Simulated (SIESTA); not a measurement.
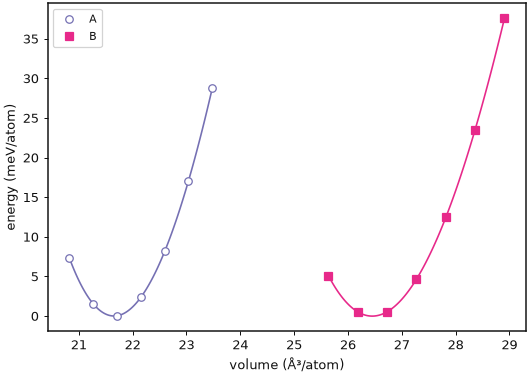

The figure compares two calculations of the energy against volume, each curve from its own zero. The first is for SnSe, space group Fm-3m (No. 225).

The cell holds 2 atoms.

Calculation (SIESTA 5.4.2): DFT in numerical atomic orbitals with pseudopotentials, no spin polarisation; energies at scaled volumes of the given cell, shape and fractions fixed, counted from the fit's minimum, third-order Birch-Murnaghan fit. Level: LDA.

- k mesh: 8×8×8
- occupations: Fermi–Dirac
- smearing width: 0.05 eV
- potentials: PseudoDojo 0.4 standard, converted to PSML, two zetas on semicore shells
- program settings: basis DZP, mesh cutoff 500 Ry

In the second, Sn is replaced by Ge on all its sites, which gives GeSe in the same structure.

Which of A and B is the second calculation, and what did the change do?

Answer. A. The equilibrium volume falls from 26.45 to 21.66 Å³/atom (−18 %) and the bulk modulus rises from 61.8 to 68.9 GPa (+11 %).

For both, limits of the calculation: mulliken charges of long orbitals.

V0 and the bulk modulus come from third-order Birch–Murnaghan fits.

Of two timed runs behind this (LDA equation of state; inputs of 2 atoms), the shorter needed 3.4 min of wall time and the longer 7.8 min, on one thread of Arm Neoverse V2 or Intel Xeon Platinum 8259CL (Skylake/Cascade Lake). The hosts were shared with other jobs, which can slow a run.
